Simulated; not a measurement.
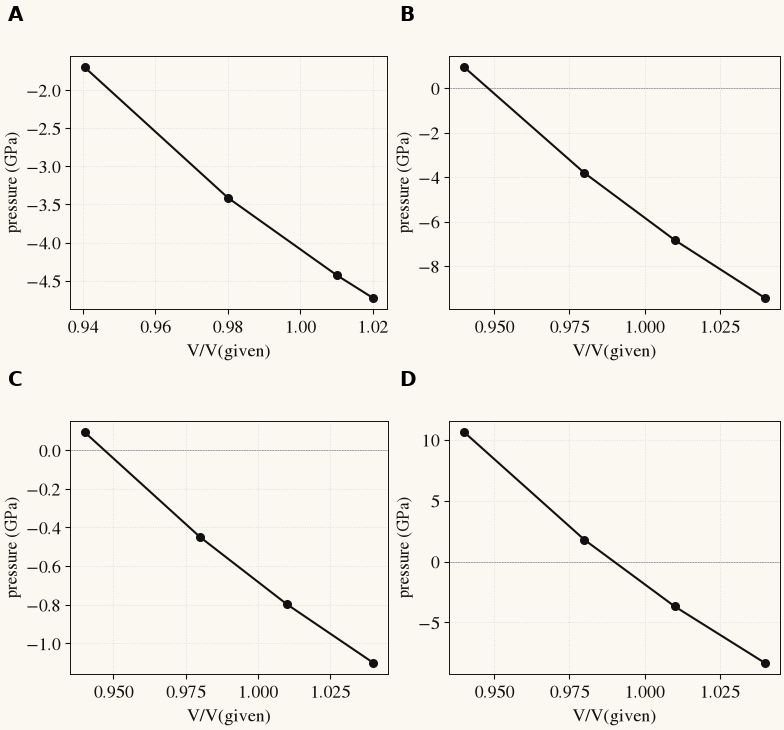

Each panel shows the pressure against V/V(given) for one of these solids: Li, P6_3/mmc (No. 194), 21.3 Å³/atom; Sn, I4/mmm (No. 139), 29.5 Å³/atom; SrTiO₃, Pm-3m (No. 221), 11.9 Å³/atom; Ti, P6_3/mmc (No. 194), 17.7 Å³/atom.

Method: periodic Kohn-Sham DFT of a crystal at fixed atoms, scaled to the stated factor times the given cell; pressure positive in compression, energy less spherical unpolarised free atoms. Level: PBEsol.

Which panel belongs to which solid?

Answer. A is Sn (pressure from −4.726 GPa to −1.701 GPa); B is Ti (pressure from −9.4 GPa to 0.9 GPa); C is Li (pressure from −1.101 GPa to 0.093 GPa); D is SrTiO₃ (pressure from −8.3 GPa to 10.6 GPa).

For Li, limits of the calculation: the atomic fractions, and in a volume scan the shape, are frozen while scaling, which makes layered, chain and framework solids too stiff.

For Sn, limits of the calculation: field gradient without spin-orbit coupling on heavy atoms; no gap: field gradients move with the k mesh; the volumes run don't bracket the minimum of the energy, so any equilibrium value is extrapolated; the atomic fractions, and in a volume scan the shape, are frozen while scaling, which makes layered, chain and framework solids too stiff.

For Ti, limits of the calculation: PAW files made with PBE; no gap: field gradients move with the k mesh; the atomic fractions, and in a volume scan the shape, are frozen while scaling, which makes layered, chain and framework solids too stiff.

Timing: 16 timed runs behind this needed 2 to 38 s of wall time each (median 5.6 s), on 1 to 2 threads of Arm Neoverse V1 or Arm Neoverse V2. Launch command of the longest: `dft run input.yaml --threads 1 --pin off --max-ram 3072MiB --backend cpu --events-out ev --progress --plain --runs-dir out`. The hosts were shared, and the program was a development build.
